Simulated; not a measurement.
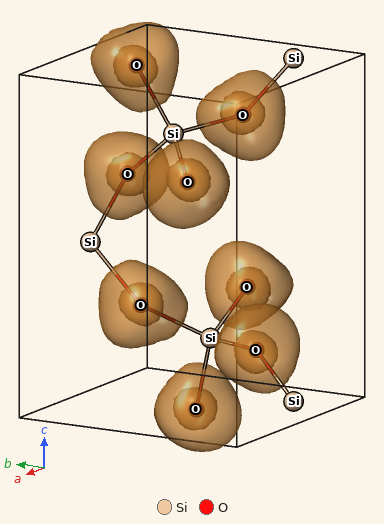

*SiO₂. Isosurface of the electron localisation function at 0.75 (orange), seen at an oblique angle. Only the valence region is drawn (cores and ρ < 0.01 e/Å³ removed). Sticks mark near contacts.*

Space group P4₃2₁2; a structure from a database of computed crystals, not necessarily the ambient phase.

The calculation used Kohn-Sham DFT of a periodic cell, PBE, built-in PAW.

Input file:

```
crystal:
  lattice:
    - [4.97558882, 0.0, 0.0]
    - [0.0, 4.97558882, 0.0]
    - [0.0, 0.0, 6.90088944]
  atoms:
    - { symbol: Si, position: [0.80324656, 0.80324656, 0.5] }
    - { symbol: Si, position: [0.69675344, 0.30324656, 0.25] }
    - { symbol: Si, position: [0.30324656, 0.69675344, 0.75] }
    - { symbol: Si, position: [0.19675344, 0.19675344, 0.0] }
    - { symbol: O, position: [0.76175763, 0.11038707, 0.43204156] }
    - { symbol: O, position: [0.88961293, 0.23824237, 0.06795844] }
    - { symbol: O, position: [0.11038707, 0.76175763, 0.56795844] }
    - { symbol: O, position: [0.26175763, 0.38961293, 0.81795844] }
    - { symbol: O, position: [0.23824237, 0.88961293, 0.93204156] }
    - { symbol: O, position: [0.73824237, 0.61038707, 0.31795844] }
    - { symbol: O, position: [0.38961293, 0.26175763, 0.18204156] }
    - { symbol: O, position: [0.61038707, 0.73824237, 0.68204156] }
hamiltonian:
  xc: pbe
  pseudopotentials: { kind: paw }
kpoints:
  mp_grid: { grid: [6, 6, 4] }
scf:
  occupations: { method: fermi_dirac, width: 0.05 }
output:
  forces: true
  stress: true
  eigenvalues: true
  write_density: true
  write_potential: true
  elf: true
  volumetric_format: npy
relax:
  f_tol: 0.01
  max_steps: 40
  cell: { stress_tol: 0.05 }
```

Launched as:

```sh
dft run input.yaml --threads 4 --pin off --max-ram 11264MiB --backend cpu --events-out ev --progress --plain --runs-dir out
```

Below, planes, directions and counts refer to the conventional cell (a = 5.08 Å, b = 5.08 Å, c = 7.10 Å, α = 90.00°, β = 90.00°, γ = 90.00°).

The fields are those of the run's last geometry, not of the input's.

### Where are the electrons localised?

At this value the surface marks out eight regions on O in which the atom's valence shell and bonds are merged, counted in one cell of 12 atoms. Any copies at cell faces, edges or corners count once. Along the contacts the grid gives the following. Si–O (1.62 Å): the ELF peaks at about 0.85 between the atoms; a polar covalent bond.

Timing: the PBE cell relaxation behind this (12 atoms in its input) took 66 s on 4 threads of Arm Neoverse V2, with a peak memory of 0.56 GiB. The host was shared, so the time is rough. The program was a development build.
